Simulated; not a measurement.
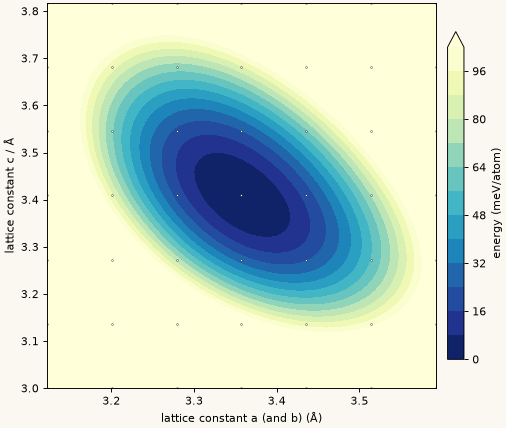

HfS (P-6m2, No. 187; 2 atoms in the cell). The energy is mapped over the lattice constants a and c of the conventional cell. Coordinates scanned: (1) lattice constant a (and b); (2) lattice constant c. Nothing is relaxed (symmetry fixes all fractional coordinates). The grid has 7 × 7 points. All energies are given in meV/atom relative to the lowest grid point. These are results of DFT PBEsol, scalar-relativistic, plane waves, PAW, not measurements. Settings: cutoff 420 eV, k-mesh 15×15×14 in the order of the run's cell vectors, gaussian smearing 0.15 eV, no spin polarisation.

Drawn: filled contours, dots at the grid points, one colour for all values above the top of the scale. Between grid points the surface is interpolated.

Question: Where is the minimum, and how stiff is the well along each coordinate?

Answer: The interpolated minimum is at lattice constant a (and b) ≈ 3.357 Å, lattice constant c ≈ 3.409 Å. The curvatures there are about 13 eV/Å² and 5.4 eV/Å², with a cross term of about 4.3 eV/Å² (per cell of 2 atoms). Round the minimum the valley is somewhat tilted: raising lattice constant a (and b) shifts the best value of lattice constant c downwards (coupling k₁₂/√(k₁₁k₂₂) about 0.5).

PAW datasets: the set soft_1.

Run time: a run of the calculation behind this (2 atoms in its input) took 11 min (wall time) on one thread of Arm Neoverse V2. The command was `dft run input.yaml --threads 1 --pin off --max-ram 2048MiB --backend cpu --events-out ev --progress --plain --runs-dir out`. The host was shared, and the program was a development build.
